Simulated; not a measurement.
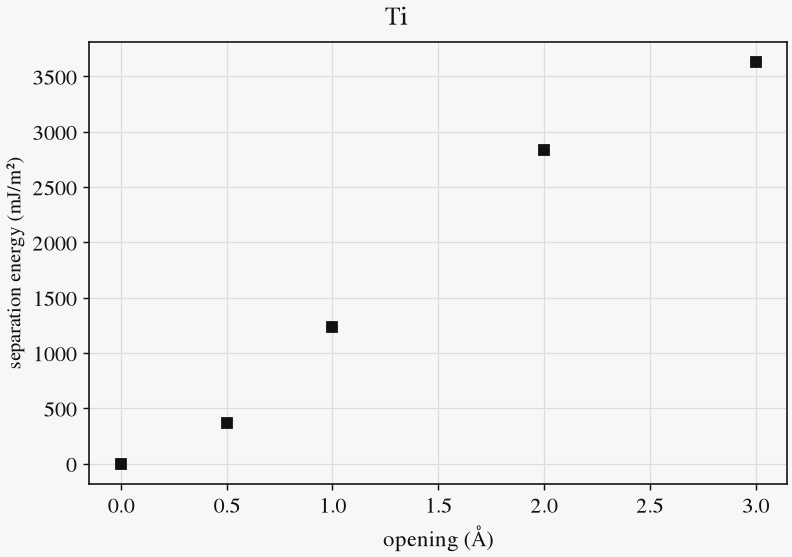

The plot gives the computed separation energy against opening for Ti, space group Im-3m (No. 229).

Structure:
```xyz
4
Lattice="-1.6259 1.6259 -1.6259 -1.6259 -1.6259 1.6259 0.0000 6.5036 6.5036" Properties=species:S:1:pos:R:3 pbc="T T T"
Ti    0.0000    5.6906    5.6906
Ti   -1.6259    0.8129    0.8129
Ti    0.0000    2.4388    2.4388
Ti   -1.6259    4.0647    4.0647
```

Calculation: rigid opening of a crystal across a plane by lengthening cell vector c along the normal, one cut a cell, unrelaxed, by plane-wave density functional theory with PAW datasets, free energies less that of the undisturbed cell; scalar-relativistic. Level: r2SCAN, no spin polarisation.

- wave cutoff: 500 eV
- k mesh: 22×22×7
- occupations: Gaussian
- smearing width: 0.15 eV
- k shift: (0, 0, 0) (mesh steps)
- start: relaxed
- height of the cut: 0 (fraction of cell vector c)

From this curve and the settings, what does the calculation give for the traction at the same points?

The traction goes from −0.12 GPa at opening 0.0 Å to 4.72 GPa at 3.0 Å, not monotonically, with a high of 18.78 GPa at 1.0 Å.

| opening (Å) | traction (GPa) |
| --- | --- |
| 0.0 | −0.12 |
| 0.5 | 14.19 |
| 1.0 | 18.78 |
| 2.0 | 11.81 |
| 3.0 | 4.72 |

Time and hardware: 5 of the runs behind this (r2SCAN single point; inputs of 4 atoms) needed 2 to 3.7 min of wall time each (median 2.3 min), on 2 threads of Intel Xeon at 2.5 GHz (Skylake/Cascade Lake). Launch command: `dft run input.yaml --threads 2 --pin off --max-ram 5120MiB --backend cpu --events-out ev --progress --plain --runs-dir out`. The hosts were shared with other jobs. The program was a development build.
